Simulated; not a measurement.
ThP: several calculations on one system

### A change

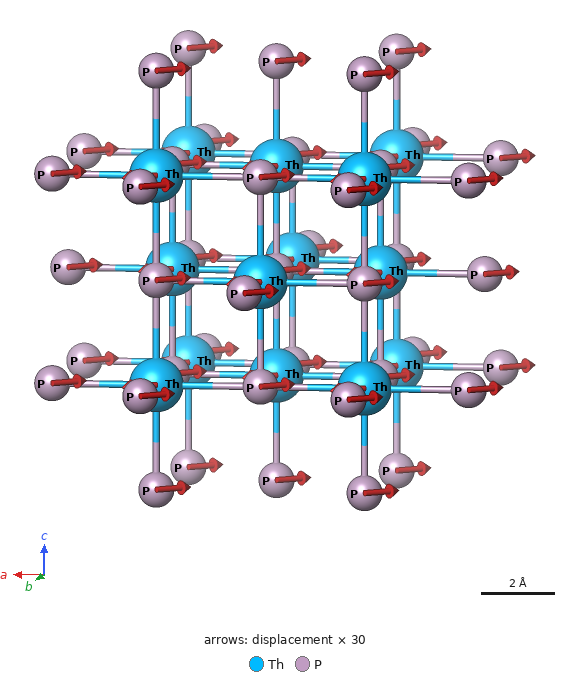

Solid ThP (set up in Fm-3m). The red arrows show how the atoms are displaced, magnified 30 times. The picture is a ball-and-stick view of the conventional cell (4 times the calculation's cell), seen from a free direction. Lengths and directions refer to the drawn axes.

Method: DFT, PBE, PAW with the program's default frozen-core files, scalar-relativistic. Settings: plane-wave cutoff 420 eV; k-point mesh 12 × 12 × 12; occupations fermi dirac; smearing width 0.03 eV; no spin polarisation.

**What was done to the structure, and with what result?**

Atoms are displaced by 0.04 Å: P 0.04 Å along [−1 −1 0], Th 0.04 Å along [1 1 0]. No relaxation follows. It costs 13.0 meV per atom. Pressure: 1.8 GPa before, 2.0 GPa after. The principal stresses (compression positive) are 2.2 GPa along [1 −1 0], 2.0 GPa along [1 1 0], 1.7 GPa along c. The largest forces, 0.65 eV/Å, act on Th and P; on the P atom it points along [1 1 0]. The forces point straight back along the displacements (cosine −1.00). Near-neighbour distances before and after: P–Th 2.914 → 2.857 to 2.971 Å. The space group (tolerance 0.01 Å) goes from Fm-3m (No. 225) to Imm2 (No. 44).

### A change

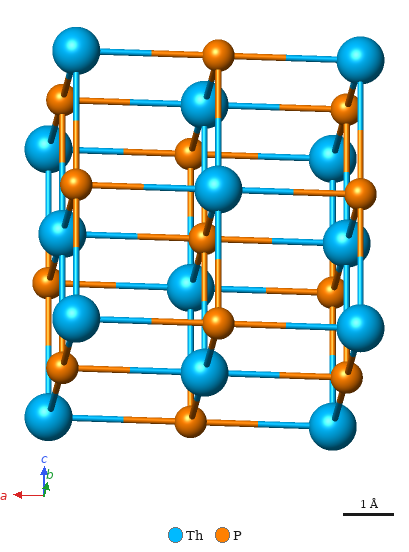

This is a crystal of ThP (set up in Fm-3m). Style: ball-and-stick. Shown: the conventional cell (4 times the calculation's cell), from a free direction. Lengths and directions refer to the drawn axes.

All numbers below come from DFT, PBE, all-electron PAW with datasets made for the crystal, scalar-relativistic. Settings: plane-wave cutoff 280 eV; k-point mesh 12 × 12 × 12; occupations fermi dirac; smearing width 0.03 eV; no spin polarisation.

Change: The cell is strained by 0.0 % along c and −1.0 % across it (volume −2.0 %), the atoms keeping their fractional coordinates. No relaxation follows.

Input
```yaml
crystal:
  lattice:
    - [0.0, 2.884365, 2.9135]
    - [2.884365, 0.0, 2.9135]
    - [2.884365, 2.884365, 0.0]
  atoms:
    - { symbol: Th, position: [0.0, 0.0, 0.0] }
    - { symbol: P, position: [0.5, 0.5, 0.5] }
kpoints:
  mp_grid: { grid: [12, 12, 12] }
scf:
  occupations: { method: fermi_dirac, width: 0.03 }
hamiltonian:
  xc: pbe
  pseudopotentials: { kind: all_electron, datasets: crystal }
output:
  forces: true
  stress: true
  eigenvalues: true
  efg: { contact_densities: true }
```

Command:
```bash
dft run input.yaml --threads 1 --pin off --max-ram 2048MiB --backend cpu --events-out ev --progress --plain --runs-dir out
```

**Predict the response.**

Near-neighbour distances before and after: P–Th 2.914 → 2.884 to 2.913 Å. The space group (tolerance 0.01 Å) goes from Fm-3m (No. 225) to I4/mmm (No. 139). The energy rises by 10.7 meV per atom. The pressure goes from 1.8 to 4.4 GPa. The principal stresses (compression positive) are 2.5 GPa along c and 5.3 GPa across it. All forces vanish by symmetry.

### Distortion

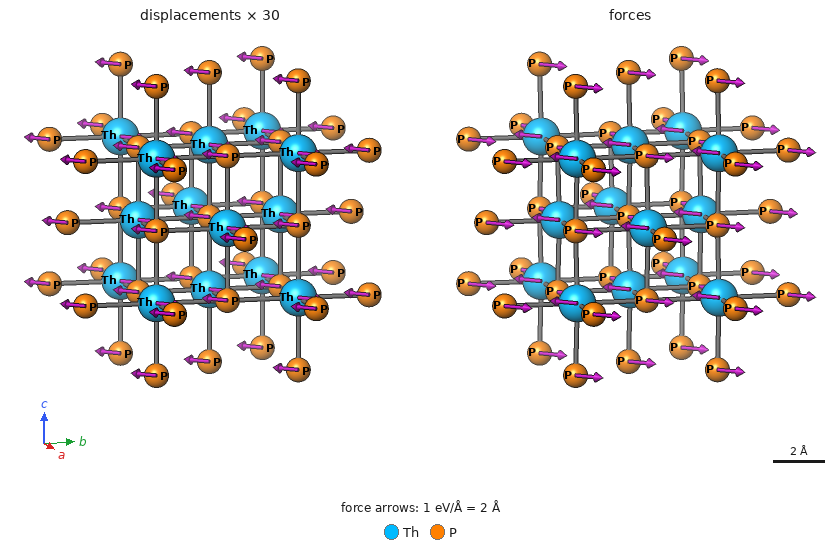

Left: crystalline ThP (set up in Fm-3m), with purple arrows for the displacements applied to it. Right: the displaced structure with the computed forces. A ball-and-stick model of the conventional cell (4 times the calculation's cell), seen slightly off an axis. Lengths and directions refer to the drawn axes.

The calculation used an electronic-structure code, DFT, PBE, all-electron PAW with datasets made for the crystal, scalar-relativistic. Set-up: plane-wave cutoff 280 eV; k-point mesh 12 × 12 × 12; occupations fermi dirac; smearing width 0.03 eV; no spin polarisation.

How do the forces relate to the distortion?

Atoms are displaced by 0.04 Å: P 0.04 Å along [−1 −1 0], Th 0.04 Å along [1 1 0]. No relaxation follows. It costs 13.0 meV per atom. The pressure goes from 1.8 to 2.0 GPa. The principal stresses (compression positive) are 2.3 GPa along [1 −1 0], 2.0 GPa along [1 1 0], 1.8 GPa along c. The largest forces, 0.65 eV/Å, act on Th and P; on the Th atom it points along [−1 −1 0]. The forces point straight back along the displacements (cosine −1.00). Near-neighbour distances before and after: P–Th 2.914 → 2.857 to 2.971 Å. The space group (tolerance 0.01 Å) goes from Fm-3m (No. 225) to Imm2 (No. 44).

Timing: 5 timed runs behind this (inputs of 2 atoms) took 13 to 47 s of wall time each (median 14 s), on one thread of Intel Xeon Platinum 8488C (Sapphire Rapids). The hosts were shared, so the times are rough. The program was a development build.
